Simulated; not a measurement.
Consider Zr$_{10}$AlSi$_{19}$ (cell with a defect).

Input file:

```
crystal:
  lattice:
    - [-3.7051806668, 0.0, -7.3581440173]
    - [-7.4103613336, 0.0, 3.6790720087]
    - [-1.8525903334, 7.3940131406, -3.6790720087]
  atoms:
    - { symbol: Zr, position: [0.7946665377, 0.55, 0.2106669247] }
    - { symbol: Zr, position: [0.3946665377, 0.75, 0.2106669247] }
    - { symbol: Zr, position: [0.5946665377, 0.15, 0.2106669247] }
    - { symbol: Zr, position: [0.1946665377, 0.35, 0.2106669247] }
    - { symbol: Zr, position: [0.9946665377, 0.95, 0.2106669247] }
    - { symbol: Zr, position: [0.2053334623, 0.45, 0.7893330753] }
    - { symbol: Zr, position: [0.8053334623, 0.65, 0.7893330753] }
    - { symbol: Zr, position: [0.0053334623, 0.05, 0.7893330753] }
    - { symbol: Zr, position: [0.6053334623, 0.25, 0.7893330753] }
    - { symbol: Zr, position: [0.4053334623, 0.85, 0.7893330753] }
    - { symbol: Al, position: [0.4530999441, 0.55, 0.8938001118] }
    - { symbol: Si, position: [0.0530999441, 0.75, 0.8938001118] }
    - { symbol: Si, position: [0.2530999441, 0.15, 0.8938001118] }
    - { symbol: Si, position: [0.8530999441, 0.35, 0.8938001118] }
    - { symbol: Si, position: [0.6530999441, 0.95, 0.8938001118] }
    - { symbol: Si, position: [0.5469000559, 0.45, 0.1061998882] }
    - { symbol: Si, position: [0.1469000559, 0.65, 0.1061998882] }
    - { symbol: Si, position: [0.3469000559, 0.05, 0.1061998882] }
    - { symbol: Si, position: [0.9469000559, 0.25, 0.1061998882] }
    - { symbol: Si, position: [0.7469000559, 0.85, 0.1061998882] }
    - { symbol: Si, position: [0.1503123054, 0.55, 0.4993753892] }
    - { symbol: Si, position: [0.7503123054, 0.75, 0.4993753892] }
    - { symbol: Si, position: [0.9503123054, 0.15, 0.4993753892] }
    - { symbol: Si, position: [0.5503123054, 0.35, 0.4993753892] }
    - { symbol: Si, position: [0.3503123054, 0.95, 0.4993753892] }
    - { symbol: Si, position: [0.8496876946, 0.45, 0.5006246108] }
    - { symbol: Si, position: [0.4496876946, 0.65, 0.5006246108] }
    - { symbol: Si, position: [0.6496876946, 0.05, 0.5006246108] }
    - { symbol: Si, position: [0.2496876946, 0.25, 0.5006246108] }
    - { symbol: Si, position: [0.0496876946, 0.85, 0.5006246108] }
basis:
  ecutwfc: 420
  xc_grid: 2
kpoints:
  mp_grid: { grid: [4, 3, 4], shift: [0.0, 0.0, 0.0] }
hamiltonian:
  xc: pbe
scf:
  occupations: { method: gaussian, width: 0.1 }
output:
  forces: true
  stress: false
  eigenvalues: true
  write_density: true
  write_potential: true
  elf: true
  volumetric_format: npy
relax:
  adjacent_minimum: "off"
  f_tol: 0.025
  max_steps: 45
```

Run with:

```sh
dft run input.yaml --threads 4 --pin off --max-ram 10240MiB --backend cpu --events-out ev --progress --plain --runs-dir out
```

The fields are those of the run's last geometry, not of the input's.

Computed without spin polarisation.

Computed with DFT PBE, scalar-relativistic, plane waves, PAW.

Question: What can the converged valence pseudo-density and electron localisation function tell about the bonding?

Answer: Zr–Al (2.74 Å): ρ is about 0.27 e/Å³ halfway; the ELF peaks at about 0.65 in the valence shell of Al, 1.0 Å from its nucleus, and is about 0.35 at the midpoint.

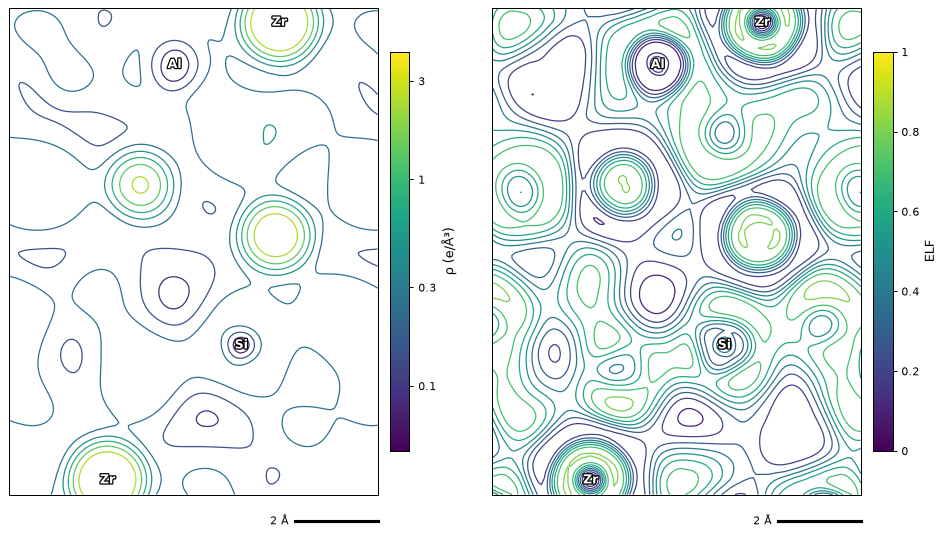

Computed valence pseudo-density and electron localisation function on the (011) plane of the calculation cell, in this order. Atoms just off the plane (Zr, 0.4 Å away and Si, 0.5 Å away) can leave unmarked features too.

Run time: the PBE relaxation behind this (30 atoms in its input) took 4.5 min on 4 threads of Arm Neoverse V2, with a peak memory of 2 GiB. The host was shared, and the program was a development build.
